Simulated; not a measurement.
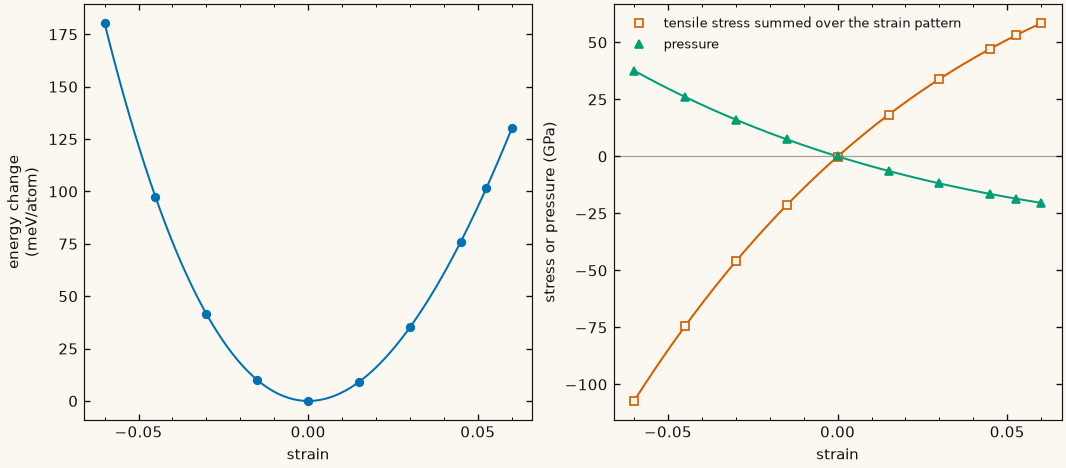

The figure shows the energy change, tensile stress summed over the strain pattern and pressure against strain for SiC, space group P6_3mc (No. 186).

Cell as given: a = 3.075 Å, b = 3.075 Å, c = 5.048 Å, α = 90.00°, β = 90.00°, γ = 120.00°; 4 atoms.

How it was computed, with an electronic-structure code: homogeneous strain of a crystal along one Voigt pattern with engineering shear, fractional coordinates fixed, by plane-wave density functional theory with PAW datasets, free energies less that of the undisturbed cell, pressure positive in compression; scalar-relativistic. Level: r2SCAN, no spin polarisation.

- wave cutoff: 500 eV
- k mesh: 12×12×6
- occupations: Gaussian
- smearing width: 0.05 eV
- k shift: (0, 0, 0) (mesh steps)
- start: relaxed
- strain pattern: (1, 1, 0, 0, 0, 0) (xx yy zz yz xz xy with engineering shear)

The numbers behind the figure:

| strain | energy change (meV/atom) | tensile stress summed over the strain pattern (GPa) | pressure (GPa) |
| --- | --- | --- | --- |
| −0.0600 | 180 | −107 | 37.6 |
| −0.0450 | 97 | −75 | 26.1 |
| −0.0300 | 42 | −46 | 16.1 |
| −0.0150 | 10 | −21 | 7.5 |
| 0.0000 | 0 | 0 | 0.0 |
| 0.0150 | 9 | 18 | −6.4 |
| 0.0300 | 35 | 34 | −11.8 |
| 0.0450 | 76 | 47 | −16.5 |
| 0.0525 | 102 | 53 | −18.5 |
| 0.0600 | 130 | 58 | −20.4 |

Run times: 10 of the runs behind this (r2SCAN single point; inputs of 4 atoms) needed 12 to 19 s of wall time each (median 15 s), on one thread of Intel Xeon at 2.5 GHz (Skylake/Cascade Lake). Launch command: `dft run input.yaml --threads 1 --pin off --max-ram 2560MiB --backend cpu --events-out ev --progress --plain --runs-dir out`. The hosts were shared, and the program was a development build.
